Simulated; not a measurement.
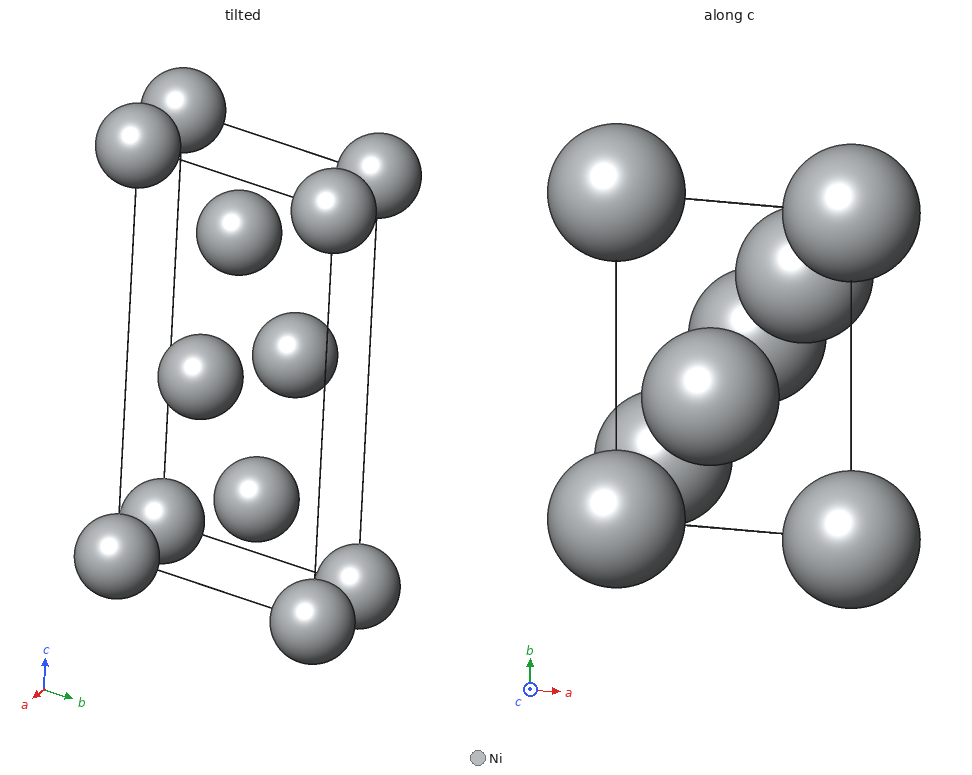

View slightly off an axis and along the c axis, drawn as a spheres-only model. Atoms at the boundary of the unit cell (the box) are drawn once for each face, edge or corner they touch.

The element is nickel. Strictly the space group is C2/m (No. 12, within 0.01 Å). It is a distorted form of a face-centred cubic structure, space group Fm-3m (No. 225) within 0.45 Å: face-centred cubic (Cu type). The cell holds five atoms. About every Ni there are twelve Ni in a cuboctahedral arrangement.

Starting structure: a structure based on an entry of the Crystallography Open Database. It was relaxed with DFT PBE, scalar-relativistic, plane waves, PAW under a constraint or pressure on the cell, so some stress remains.

At this level of theory the run's own cell isn't at rest (stretched, at -8 GPa), so its distances can differ from those at equilibrium, the more so the softer the solid.

The PBE cell relaxation behind this (5 atoms in its input) took 68 s of wall time on 8 threads of Intel Xeon 6975P-C (Granite Rapids), with a peak memory of 2.1 GiB. The host was shared, and the program was a development build.
